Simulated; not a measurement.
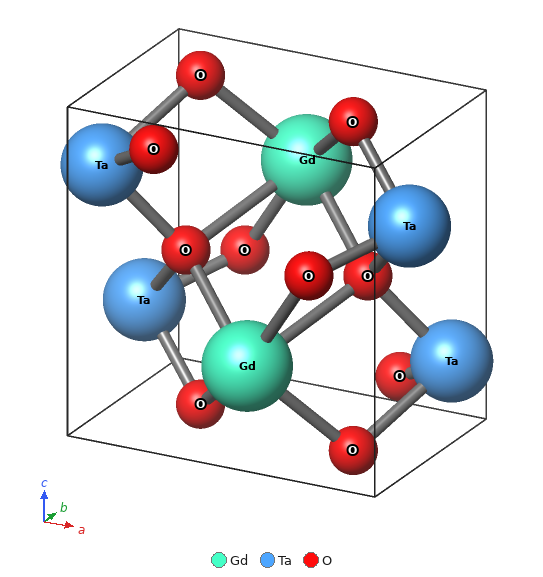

This ball-and-stick model is shown slightly off an axis. The conventional unit cell is outlined; an atom on or near a face, edge or corner is repeated at each equivalent position.

Cell constants: a = 5.20 Å, b = 5.58 Å, c = 5.39 Å, α = 90.00°, β = 96.71°, γ = 90.00°.

Q: Determine the stoichiometry.

A: GdTaO₄. The cell holds 2 Gd, 2 Ta, 8 O, counting shared atoms by their share.

Q: Space group?

A: P2/c (No. 13), with Gd on 2f, Ta on 2e, O on 4g and O on 4g.

Q: What is the topology of the bonding, in broad terms?

A: The bonds build a three-dimensional framework.

Starting structure: a structure as deposited in the Crystallography Open Database. It was relaxed with DFT PBE, scalar-relativistic, plane waves, PAW.

Time and hardware: the PBE cell relaxation behind this (12 atoms in its input) needed 2.8 min of wall time on 4 threads of Intel Xeon at 2.7 GHz, with a peak memory of 1.1 GiB. The host was shared, so the time is rough. The program was a development build.
